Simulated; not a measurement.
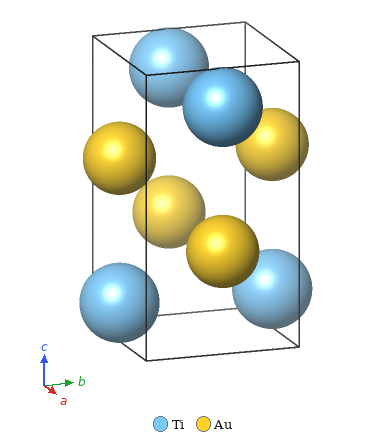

The crystal in a spheres-only representation, seen slightly off an axis. The wireframe shows the conventional unit cell.

Question: Count the atoms and give the formula.

Answer: TiAu. The cell holds 2 Ti, 2 Au, counting shared atoms by their share.

Question: What are the crystal system and the lattice centring?

Answer: Primitive tetragonal.

Question: Identify the space group.

Answer: P4/nmm (No. 129), with Ti on 2c and Au on 2c.

The structure was taken from a structure listed in the Materials Project. This is the structure after a relaxation with the program, DFT PBE, scalar-relativistic, plane waves, PAW.

Time and hardware: the PBE cell relaxation behind this (4 atoms in its input) took 2.1 min on one thread of Arm Neoverse V1, with a peak memory of 0.54 GiB. The host was shared, so the time is rough. The program was a development build.
